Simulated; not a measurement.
Input

```
crystal:
  lattice:
    - [4.16854226, 0.0, 0.0]
    - [0.0, 4.16854226, 0.0]
    - [0.0, 0.0, 4.16854226]
  atoms:
    - { symbol: Lu, position: [0.0, 0.0, 0.0] }
    - { symbol: Al, position: [0.0, 0.5, 0.5] }
    - { symbol: Al, position: [0.5, 0.5, 0.0] }
    - { symbol: Al, position: [0.5, 0.0, 0.5] }
basis:
  ecutwfc: 420
  fft_grid_basis: typed
kpoints:
  mp_grid: { grid: [8, 8, 8] }
hamiltonian:
  xc: pbe
  pseudopotentials: { kind: paw }
scf:
  occupations: { method: gaussian, width: 0.05 }
output:
  forces: true
  stress: true
  eigenvalues: true
  bader: true
  write_density: true
  volumetric_format: npy
  elf: true
```

Launched as:

```sh
dft run input.yaml --threads 1 --pin off --max-ram 2560MiB --backend cpu --events-out ev --progress --plain --runs-dir out
```

The picture shows the conventional cell (a = 4.17 Å, b = 4.17 Å, c = 4.17 Å, α = 90.00°, β = 90.00°, γ = 90.00°).

Space group Pm-3m. The cell comes from a database of computed structures, not from a measurement.

These are results of an electronic-structure code, DFT PBE, scalar-relativistic, plane waves, PAW, not measurements.

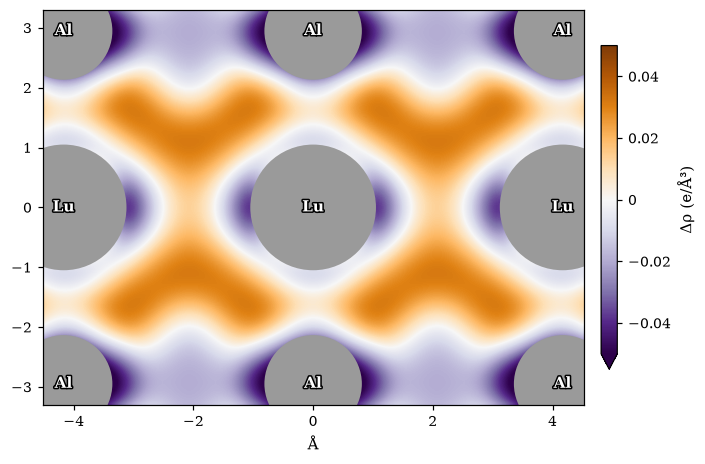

LuAl₃. Bonding charge density, ρ(crystal) − Σ ρ(neutral atoms): a map on the (110) plane of the conventional cell, with grey discs over the atomic cores. Cores are masked to 1.0 Å (Lu) and 0.8 Å (Al).

Core electrons are frozen (PAW), so the fields are smoothed inside the atomic spheres.

Q: Where does charge go when the atoms form this crystal?

A: Al–Al (2.95 Å): Δρ is +0.02 e/Å³ at the midpoint (this contact isn't in the plane drawn). Al–Lu (2.95 Å): Δρ is about zero at the midpoint. Over the whole cell, outside the masked cores, the largest gain, 0.03 e/Å³, lies 1.5 Å from an aluminium nucleus, and the largest loss, 0.05 e/Å³, lies 0.9 Å from an aluminium nucleus. The rearranged charge, half the integral of |Δρ|, is about 0.16 e an atom. Bader charges: Lu +1.04 and Al −0.35 e. Among metals such charges hang on how the charge between the atoms is shared out.

Run time: 28 s on 1 thread of Arm Neoverse N1, on a shared host, peak memory 0.35 GiB.
